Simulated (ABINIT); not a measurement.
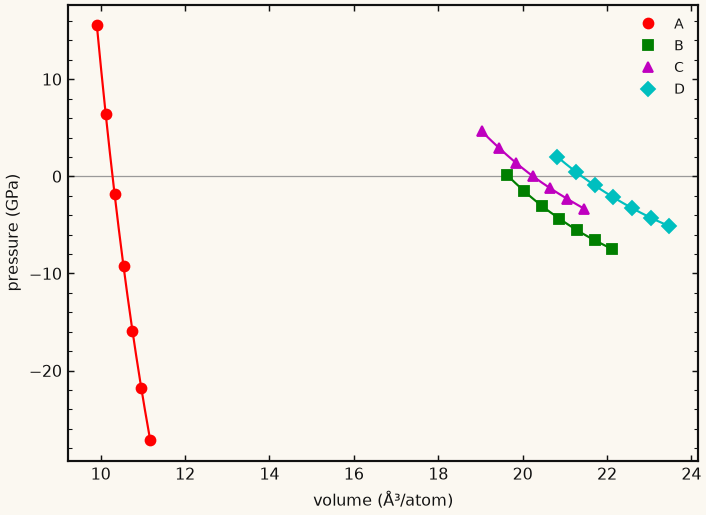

The picture above shows the pressure against volume, with one curve for each compound, for CdS, GeSe, MgSe and WC (all in space group Fm-3m (No. 225)). The labels are replaced by letters.

How it was computed, with ABINIT 10.8.3: plane-wave DFT, no spin polarisation; energies at scaled volumes of the given cell, shape and fractions fixed, counted from the fit's minimum, third-order Birch-Murnaghan fit. Level: PBEsol.

| setting | value |
| --- | --- |
| occupations | Fermi–Dirac |
| smearing width | 0.05 eV |
| potentials | JTH PAW PBE v2.0 |

### Which letter stands for which compound?

A: WC; B: CdS; C: MgSe; D: GeSe.

Limits of the calculation: the fit and the printed pressures don't fully agree, or the minimum lies near the end of the range (CdS); pressures at fixed basis lie under the slope of the energies.

Timing: 4 timed runs behind this (PBEsol equation of state; inputs of 2 atoms) needed 91 s to 3.2 min of wall time each, on one thread of various Arm Neoverse and Intel Xeon processors. Launch command: `abinit run.abi > log 2>&1`. The hosts were shared with other jobs, which can slow a run.
